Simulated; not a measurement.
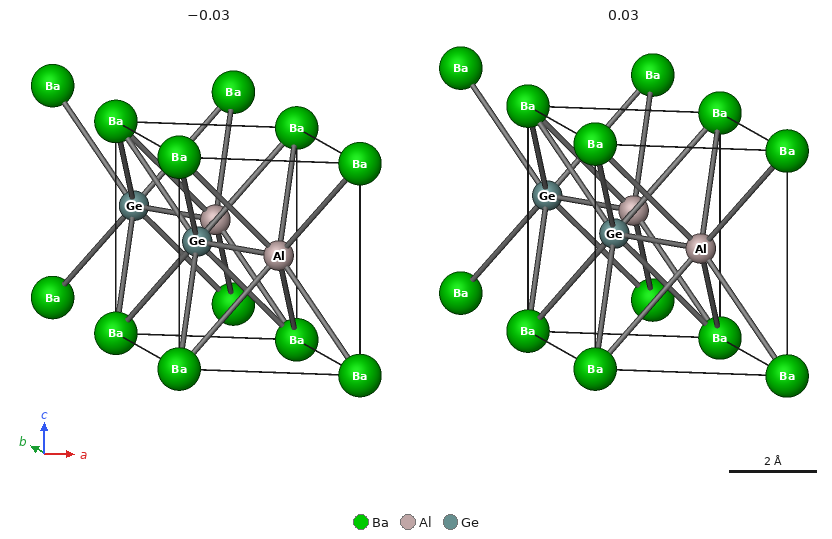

Solid BaAlGe (set up in P-6m2), under equal strain along all axes (cell held, atoms fixed by symmetry), with energies (extrapolated to zero smearing) counted from the relaxed crystal, which is the row at zero. The picture shows the first and the last member. Style: ball-and-stick. Shown: the cell of the calculation, repeated 1 × 2 × 1 with one cell outlined, slightly off an axis.

Computed with an electronic-structure code: DFT PBE, scalar-relativistic, plane waves, PAW. Set-up: plane-wave cutoff 420 eV; k-point mesh 12 × 12 × 8; occupations gaussian; smearing width 0.1 eV; no spin polarisation.

```csv
strain,energy (meV/atom),a (Å),c (Å)
−0.03,36.29,4.251,5.018
−0.02,15.58,4.295,5.070
−0.01,3.77,4.338,5.122
0.0,0.00,4.382,5.174
0.01,3.43,4.426,5.225
0.02,?,?,?
0.03,28.40,4.514,5.329
```

**Estimate the missing row from the others, and compare with the calculation.**

A parabola through three neighbouring rows (0.0, 0.01, 0.03) gives, with Lagrange weights, (−0.3333)(0.00) + (1.0000)(3.43) + (0.3333)(28.40) = 12.90 meV/atom. The calculation gives 13.14 meV/atom (a = 4.470 Å, c = 5.277 Å). The estimate is 0.24 meV/atom too low. From the first member to the last: Ba–Ge 3.510 → 3.727 Å, Al–Ba 3.510 → 3.727 Å, Al–Ge 2.454 → 2.606 Å.

The whole series:

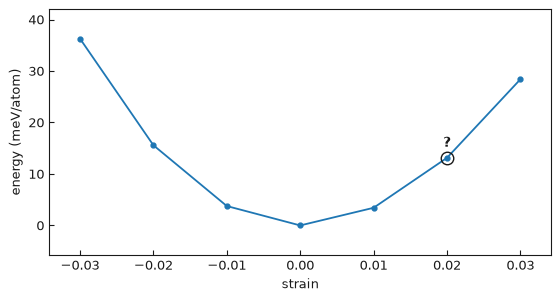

Run times: 7 of the runs behind this (PBE single point; inputs of 3 atoms) took 13 to 15 s of wall time each (median 15 s), on one thread (processor not recorded). The program was a development build.
